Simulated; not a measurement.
## Al₁₆P₁₆H (charge −1): geometry relaxation (part 1 of 3)

The run: geometry relaxation of Al₁₆P₁₆H (defect cell, 33 atoms in the cell, total charge −1). Method and program: DFT PBEsol, scalar-relativistic, plane waves, PAW, no spin polarisation.

The structure derives from a Materials Project entry. It belongs to a series of runs on one base structure; here: H interstitial, charge -1, atoms relaxed.

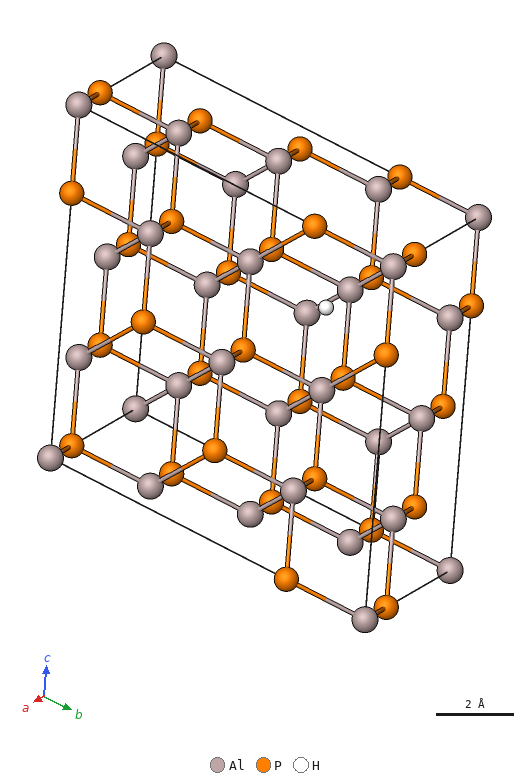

The input geometry (ball-and-stick view of the cell of the calculation, seen slightly off an axis).

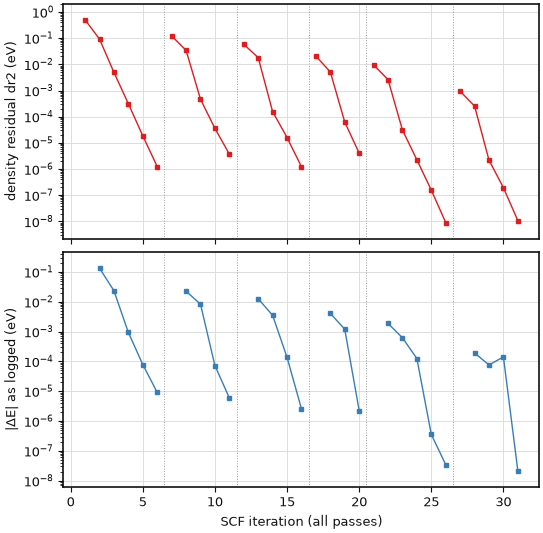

Convergence of the self-consistent field: density residual dr2 and size of the energy change against the SCF iteration. The dotted lines part the SCF passes of the relaxation: geometry steps, rejected trials and re-solves on a re-selected basis. The 6 passes take 4 to 6 iterations each, 31 in all.

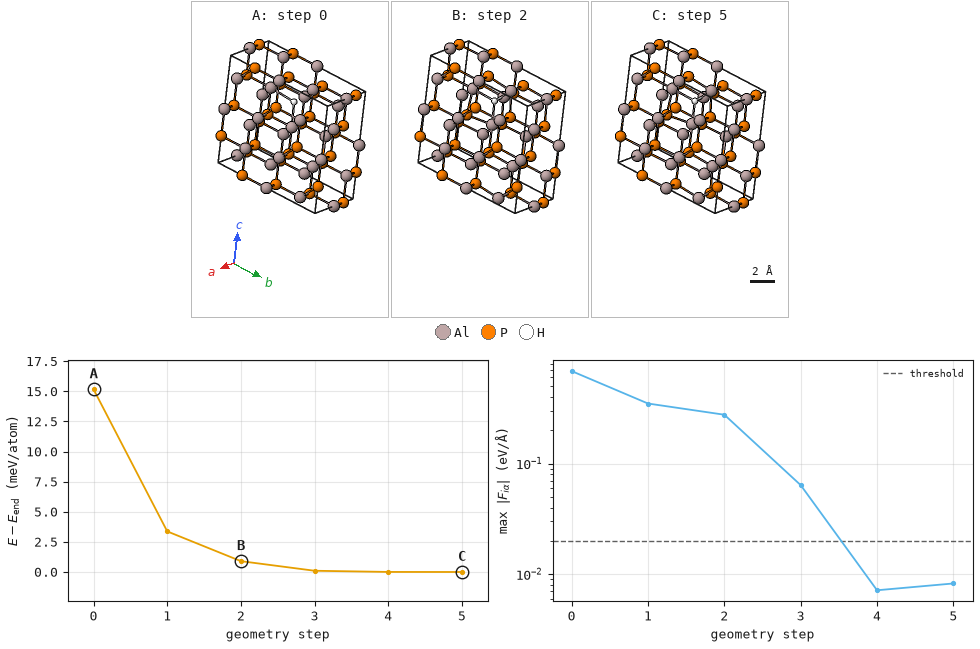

Frames of the relaxation (ball-and-stick view of the cell of the calculation (origin shifted), seen slightly off an axis) above the curves, on which the letters mark them (the first geometry is step 0 here and step 1 in the log).

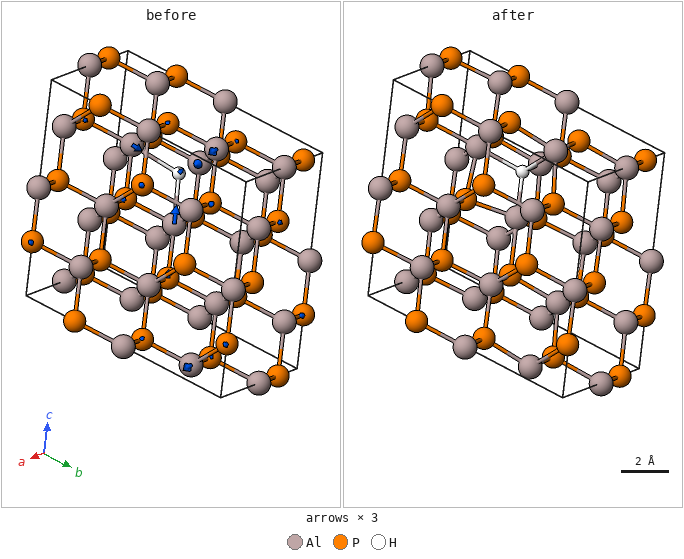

Before (left) and after (right) the relaxation, at one scale (ball-and-stick view of the cell of the calculation (origin shifted), seen slightly off an axis). The blue arrows give the displacements, magnified 3 times. The largest move is that of Al10, 0.29 Å. Largest moves by element: Al 0.29 Å, P 0.13 Å, H 0.11 Å. The cell doesn't change. Among the contacts that change: Al9–H33 2.469 → 2.203 Å, Al11–H33 2.432 → 2.207 Å, Al10–H33 2.222 → 2.016 Å, Al15–H33 2.368 → 2.208 Å. Among the angles that change: Al10–P22–Al11 109.5° → 94.9°, Al11–P27–Al15 109.5° → 98.5°, P26–Al10–H33 69.0° → 79.0°. Over 5 geometry steps the energy falls by 15.2 meV per atom. The largest force component goes from 0.69 to 0.0082 eV/Å. (Atoms are counted from 1 in the order of the input.)

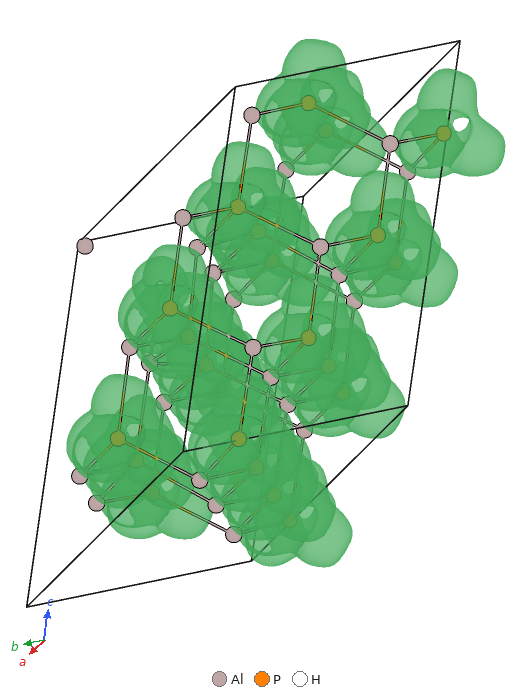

Isosurface of the electron localisation function at 0.75 (green), seen at an oblique angle. Core shells and regions of very low density are left out. Sticks mark near contacts. The outline is the calculation cell. Values along some short contacts: Al–P (2.36 Å): the ELF peaks at about 0.95 between the atoms, which marks a shared electron pair. The plotted fields are those of the smooth pseudo-waves, so they aren't physical inside the PAW spheres.

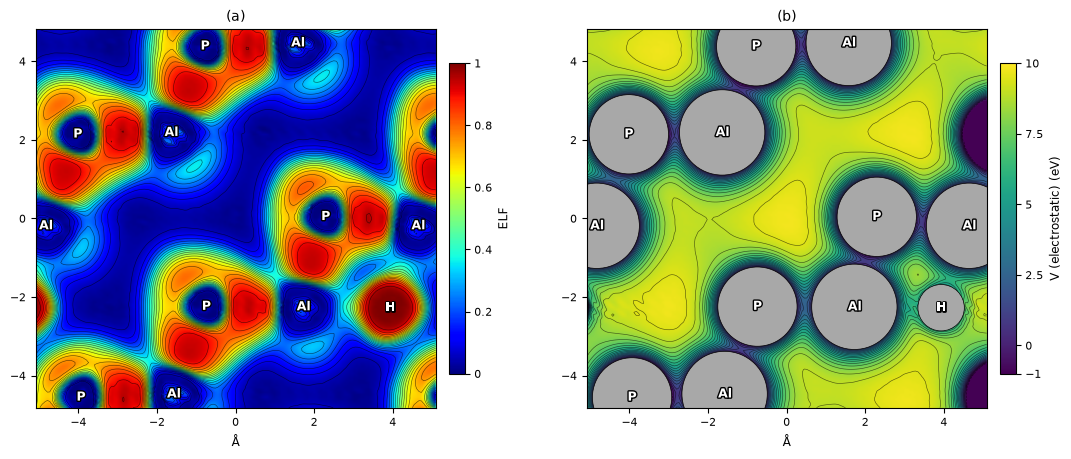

(a) electron localisation function; (b) electrostatic potential energy of an electron on the (101̄) plane of the calculation cell. Grey discs, where drawn, cover atomic cores. The plane passes through Al, P and H nuclei. Al–P (2.47 Å): the ELF peaks at about 0.95 between the atoms (a shared electron pair). Outside the cores the potential energy rises away from the atoms and is highest about 2.2 Å from the nearest atoms; outside the discs it spans about 11 eV, and its zero is arbitrary.

The input and output of the run follow.

The input
```yaml
crystal:
  lattice:
    - [-5.4711284545, 5.4711284545, -5.4711284545]
    - [5.4711284545, -5.4711284545, -5.4711284545]
    - [-5.4711284545, -5.4711284545, 5.4711284545]
  atoms:
    - { symbol: Al, position: [0.5, 0.25, 0.25] }
    - { symbol: Al, position: [0.25, 0.25, 0.5] }
    - { symbol: Al, position: [0.0, 0.25, 0.75] }
    - { symbol: Al, position: [0.75, 0.0, 0.25] }
    - { symbol: Al, position: [0.75, 0.25, 0.0] }
    - { symbol: Al, position: [0.5, 0.0, 0.5] }
    - { symbol: Al, position: [0.25, 0.0, 0.75] }
    - { symbol: Al, position: [0.0, 0.75, 0.25] }
    - { symbol: Al, position: [1.0, 1.0, 1.0] }
    - { symbol: Al, position: [0.75, 0.75, 0.5] }
    - { symbol: Al, position: [0.5, 0.75, 0.75] }
    - { symbol: Al, position: [0.25, 0.5, 0.25] }
    - { symbol: Al, position: [0.25, 0.75, 0.0] }
    - { symbol: Al, position: [0.0, 0.5, 0.5] }
    - { symbol: Al, position: [0.75, 0.5, 0.75] }
    - { symbol: Al, position: [0.5, 0.5, 0.0] }
    - { symbol: P, position: [0.5, 0.0, 0.25] }
    - { symbol: P, position: [0.25, 0.0, 0.5] }
    - { symbol: P, position: [0.0, 0.0, 0.75] }
    - { symbol: P, position: [0.75, 0.75, 0.25] }
    - { symbol: P, position: [0.75, 0.0, 0.0] }
    - { symbol: P, position: [0.5, 0.75, 0.5] }
    - { symbol: P, position: [0.25, 0.75, 0.75] }
    - { symbol: P, position: [0.0, 0.5, 0.25] }
    - { symbol: P, position: [0.0, 0.75, 0.0] }
    - { symbol: P, position: [0.75, 0.5, 0.5] }
    - { symbol: P, position: [0.5, 0.5, 0.75] }
    - { symbol: P, position: [0.25, 0.25, 0.25] }
    - { symbol: P, position: [0.25, 0.5, 0.0] }
    - { symbol: P, position: [0.0, 0.25, 0.5] }
    - { symbol: P, position: [0.75, 0.25, 0.75] }
    - { symbol: P, position: [0.5, 0.25, 0.0] }
    - { symbol: H, position: [0.7469733644, 0.7418334765, 0.7306617561] }
total_charge: -1
basis:
  ecutwfc: 420
  xc_grid: 2
kpoints:
  mp_grid: { grid: [2, 2, 2], shift: [0.5, 0.5, 0.5] }
hamiltonian:
  xc: pbesol
scf:
  occupations: { method: gaussian, width: 0.02 }
output:
  forces: true
  stress: false
  eigenvalues: true
  write_density: true
  write_potential: true
  elf: true
  volumetric_format: npy
relax:
  adjacent_minimum: "off"
  f_tol: 0.02
  max_steps: 60
```

Command:
```bash
dft run input.yaml --threads 4 --pin off --max-ram 8192MiB --backend cpu --events-out ev --progress --plain --runs-dir out
```

Log
```
Engine: dft, aarch64-unknown-linux-gnu
Pseudopotentials: kind: paw
Pseudopotential: Al, paw, valence charge 3, recommended cutoff 420 eV (normal), Al.paw
Pseudopotential: P, paw, valence charge 5, recommended cutoff 420 eV (normal), P.paw
Pseudopotential: H, paw, valence charge 1, recommended cutoff 420 eV (normal), H.paw
Functional definition: PBEsol
  exchange = pbesol_x
  correlation = pbesol_c
Crystal: 33 atoms, lattice volume = 655.075 Å³
Basis set: ecut = 420 eV, 12839 PW (Γ), exchange–correlation on 128×128×128 points (8 copies of the dense FFT grid, shifted against one another)
Bands: 98, of which v1, the nominal top of the filled ones, is band 65 counted from 1 (64 counted from 0)
Symmetry: 1 space group operations
Space group: P1 (ITA 1), of the structure as read, at distance tolerance 8.7e-5 Å
k-points: 4 of 8 (time reversal used)
Non-local potential: Al, projectors of the file, l = 0: 2, l = 1: 2, l = 2: 1
Non-local potential: P, projectors of the file, l = 0: 2, l = 1: 2, l = 2: 2
Non-local potential: H, projectors of the file, l = 0: 2, l = 1: 1
PAW form: soft (Blöchl's): semilocal exchange-correlation on the pseudo side does not see the compensation charge
PAW frozen core: Al, regenerated for the run's functional, and the local potential with it (the file was generated under x = pbe(κ = 0.804, μ = 0.2195149727645171), c = pbe(β = 0.06672455060314922))
PAW frozen core: P, regenerated for the run's functional, and the local potential with it (the file was generated under x = pbe(κ = 0.804, μ = 0.2195149727645171), c = pbe(β = 0.06672455060314922))
PAW one-centre angular grid: Al, 110 points (default); XC on 64 Gauss nodes
PAW one-centre angular grid: P, 110 points (default); XC on 64 Gauss nodes
PAW one-centre angular grid: H, 110 points (default); XC on 64 Gauss nodes
Initial density: superposition of atomic densities (neutral atoms scaled as one to the charged cell's electrons: chi_scale 0, normalization atom), corrected by the library's trained network
Initial wavefunctions: pseudopotential atomic-orbital guess
Functional: x = pbesol(κ = 0.804, μ = 0.12345679012345678), c = pbesol(β = 0.046)
SCF iter   1: F=—  HF=-20260.146523 eV  |F-HF|=—  |Δ(HF+E_count)|=         —  Δρ=6.19e-3  dr2=5.01e-1  ethr=1.77e-3  ⟨swp⟩=8.5  Hψ=2061  notcnv=0  defer=34
preconditioner: auto → Resta (q_TF=auto, 2.084 Å⁻¹)  ε∞=4.9  [insulator: Δε(μ)=1.388 eV  Ē_g=8.397 eV  σ=0.020 eV  W_gap=1.00  n_scr=86 (ndim 8)  ℏωp=16.5 eV  f_vac=0.000  D(μ)=0.00/eV (n_scr^D=0)  ε∞_Penn≈4.9]
SCF iter   2: F=—  HF=-20260.012912 eV  |F-HF|=—  |Δ(HF+E_count)|=   1.34e-1  Δρ=2.70e-3  dr2=9.24e-2  ethr=3.85e-4  ⟨swp⟩=3.8  Hψ=680  notcnv=0  defer=105
SCF iter   3: F=—  HF=-20259.989507 eV  |F-HF|=—  |Δ(HF+E_count)|=   2.34e-2  Δρ=6.97e-4  dr2=4.92e-3  ethr=7.11e-5  ⟨swp⟩=2.2  Hψ=513  notcnv=0  defer=105
SCF iter   4: F=—  HF=-20259.990439 eV  |F-HF|=—  |Δ(HF+E_count)|=   9.33e-4  Δρ=1.54e-4  dr2=3.13e-4  ethr=3.78e-6  ⟨swp⟩=2.0  Hψ=543  notcnv=0  defer=105
SCF iter   5: F=—  HF=-20259.990518 eV  |F-HF|=—  |Δ(HF+E_count)|=   7.86e-5  Δρ=4.59e-5  dr2=1.86e-5  ethr=2.41e-7  ⟨swp⟩=2.0  Hψ=476  notcnv=0  defer=105
SCF iter   6: F=-20259.990526 eV  HF=-20259.990527 eV  |F-HF|=8.18e-7  |Δ(HF+E_count)|=   9.11e-6  Δρ=1.02e-5  dr2=1.25e-6  ethr=7.69e-9  ⟨swp⟩=26.2  Hψ=4507  notcnv=0
SCF 1 converged in 6 iterations: F = -20259.990526 eV  dr2 = 1.25e-6
  greatest PAW one-centre occupation: 0.780 electrons in one spin orbital (limit 2), on the P atom at site 19 (counted from 0), in its partial waves of l = 0
relax step   1: F+E_penalty+E_count = -20259.99052642 eV  Δ(F+E_penalty+E_count) = +0.000e0 eV  max|allowed force component| = 6.853e-1 eV/Å  Δτ_max = 0.0000 Å  (6 SCF iters, dr2 threshold 1.00e-5 eV, accepted)
Initial density: handed on by an earlier stage of this run
Initial wavefunctions: those handed on with the density
iter 1 solved again at ethr=9.33e-5 eV; its pass at ethr=3.10e-3 eV (dr2=1.21e-1 eV) is discarded
SCF iter   1: F=—  HF=-20260.410678 eV  |F-HF|=—  |Δ(HF+E_count)|=         —  Δρ=4.50e-3  dr2=1.22e-1  ethr=9.33e-5  ⟨swp⟩=2.0  Hψ=1652  notcnv=0  defer=105
preconditioner: auto → Resta (q_TF=auto, 2.084 Å⁻¹)  ε∞=4.8  [insulator: Δε(μ)=1.704 eV  Ē_g=8.449 eV  σ=0.020 eV  W_gap=1.00  n_scr=86 (ndim 8)  ℏωp=16.5 eV  f_vac=0.000  D(μ)=0.00/eV (n_scr^D=0)  ε∞_Penn≈4.8]
SCF iter   2: F=—  HF=-20260.388050 eV  |F-HF|=—  |Δ(HF+E_count)|=   2.26e-2  Δρ=2.39e-3  dr2=3.43e-2  ethr=9.33e-5  ⟨swp⟩=2.0  Hψ=291  notcnv=0  defer=105
SCF iter   3: F=—  HF=-20260.379775 eV  |F-HF|=—  |Δ(HF+E_count)|=   8.28e-3  Δρ=2.29e-4  dr2=4.65e-4  ethr=2.64e-5  ⟨swp⟩=2.2  Hψ=518  notcnv=0  defer=105
SCF iter   4: F=—  HF=-20260.379848 eV  |F-HF|=—  |Δ(HF+E_count)|=   7.25e-5  Δρ=6.40e-5  dr2=3.58e-5  ethr=3.58e-7  ⟨swp⟩=3.0  Hψ=543  notcnv=0  defer=105
SCF iter   5: F=-20260.379852 eV  HF=-20260.379854 eV  |F-HF|=1.33e-6  |Δ(HF+E_count)|=   5.96e-6  Δρ=1.63e-5  dr2=3.73e-6  ethr=2.26e-8  ⟨swp⟩=23.8  Hψ=4597  notcnv=0
SCF 2 converged in 5 iterations: F = -20260.379852 eV  dr2 = 3.73e-6
relax step   2: F+E_penalty+E_count = -20260.37985227 eV  Δ(F+E_penalty+E_count) = -3.893e-1 eV  max|allowed force component| = 3.488e-1 eV/Å  Δτ_max = 0.1950 Å  (5 SCF iters, dr2 threshold 2.93e-5 eV, accepted)
SCF iter   1: F=—  HF=-20260.477437 eV  |F-HF|=—  |Δ(HF+E_count)|=         —  Δρ=3.24e-3  dr2=5.83e-2  ethr=5.61e-4  ⟨swp⟩=6.0  Hψ=1139  notcnv=0  defer=87
preconditioner: auto → Resta (q_TF=auto, 2.084 Å⁻¹)  ε∞=4.8  [insulator: Δε(μ)=2.052 eV  Ē_g=8.442 eV  σ=0.020 eV  W_gap=1.00  n_scr=86 (ndim 8)  ℏωp=16.5 eV  f_vac=0.000  D(μ)=0.00/eV (n_scr^D=0)  ε∞_Penn≈4.8]
SCF iter   2: F=—  HF=-20260.464847 eV  |F-HF|=—  |Δ(HF+E_count)|=   1.26e-2  Δρ=1.78e-3  dr2=1.81e-2  ethr=4.48e-5  ⟨swp⟩=2.0  Hψ=595  notcnv=0  defer=105
SCF iter   3: F=—  HF=-20260.461334 eV  |F-HF|=—  |Δ(HF+E_count)|=   3.51e-3  Δρ=1.60e-4  dr2=1.57e-4  ethr=1.39e-5  ⟨swp⟩=2.0  Hψ=543  notcnv=0  defer=105
SCF iter   4: F=—  HF=-20260.461471 eV  |F-HF|=—  |Δ(HF+E_count)|=   1.37e-4  Δρ=4.17e-5  dr2=1.60e-5  ethr=1.21e-7  ⟨swp⟩=2.2  Hψ=551  notcnv=0  defer=105
SCF iter   5: F=-20260.461473 eV  HF=-20260.461474 eV  |F-HF|=1.98e-7  |Δ(HF+E_count)|=   2.57e-6  Δρ=1.03e-5  dr2=1.23e-6  ethr=5.85e-9  ⟨swp⟩=21.5  Hψ=4048  notcnv=0
SCF 3 converged in 5 iterations: F = -20260.461473 eV  dr2 = 1.23e-6
  greatest PAW one-centre occupation: 0.780 electrons in one spin orbital (limit 2), on the P atom at site 27 (counted from 0), in its partial waves of l = 0
relax step   3: F+E_penalty+E_count = -20260.46147341 eV  Δ(F+E_penalty+E_count) = -8.162e-2 eV  max|allowed force component| = 2.762e-1 eV/Å  Δτ_max = 0.1374 Å  (5 SCF iters, dr2 threshold 7.60e-6 eV, accepted)
```

Time and hardware: the PBEsol relaxation behind this (33 atoms in its input) took 63 s of wall time on 4 threads of Arm Neoverse V2, with a peak memory of 1.4 GiB. The host was shared with other jobs. The program was a development build.
